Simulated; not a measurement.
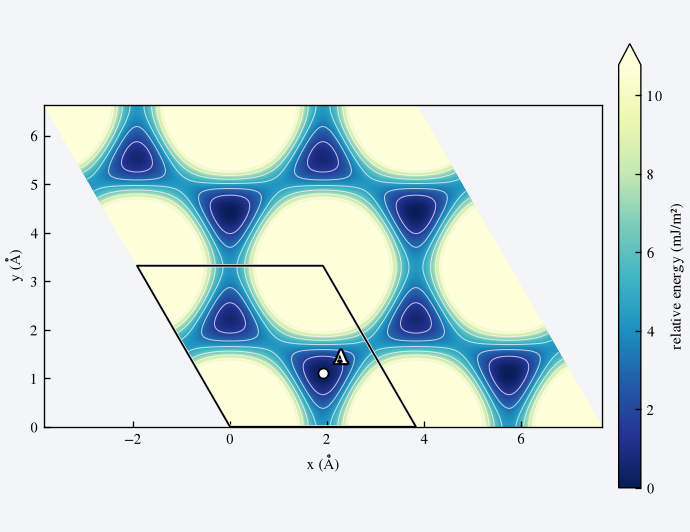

A bilayer of two Y₂CI₂ sheets (10 atoms in the cell). The upper layer of a bilayer is slid over the lower one; relaxed at each slide: nothing; the origin of the map has I6 above I5; the distance between the facing planes is held at 3.98 Å. Places are given modulo a cell vector. The map is drawn in real space over the plane of the slide. Grid: 6 × 6 points; 10 points were computed and 26 follow by symmetry. All energies are given in mJ/m² relative to the lowest grid point. At a held distance the lowest stacking need not be the one that binds best once the distance relaxes. Computed with an electronic-structure code, DFT PBE+D3(BJ), scalar-relativistic, plane waves, PAW. Settings: cutoff 420 eV, k-mesh 9×9×1, gaussian smearing 0.05 eV, no spin polarisation.

Drawn: a smooth colour map with a few white contour lines, the outline of one cell of the 2 × 2 shown, one colour for all values above the top of the scale, the point A. Between grid points the surface is interpolated.

Q: What is the easiest way out of the well at A, and how high is the barrier?

A: The easiest path leads from the well at (4/6, 2/6) of the cell vectors to the well at (2/6, 4/6) of the cell vectors, about 0.63 mJ/m² higher. Its highest point lies about 4.3 mJ/m² above the bottom of the first well on the interpolated surface, at (0/6, 3/6) of the cell vectors. Seen from the upper well the barrier is about 3.7 mJ/m². This is the barrier on the constrained surface; relaxing the other coordinates would change it.

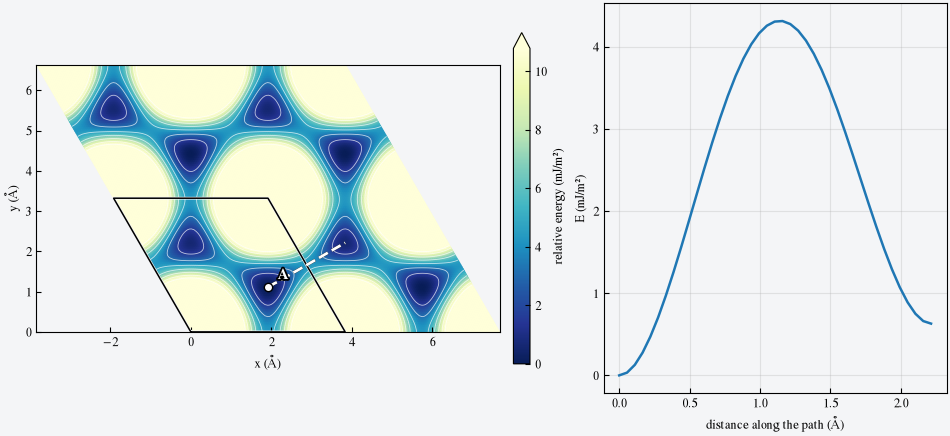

In the figure: a smooth colour map with a few white contour lines, a line along the lowest path, the outline of one cell of the 2 × 2 shown, one colour for all values above the top of the scale, the energy along the path at the right. Between grid points the surface is interpolated.

Time and hardware: the run behind this (10 atoms in its input) needed 14 min of wall time on one thread of Arm Neoverse V2. Launch command: `dft run input.yaml --threads 1 --pin off --max-ram 3072MiB --backend cpu --events-out ev --progress --plain --runs-dir out`. The host was shared with other jobs. The program was a development build.
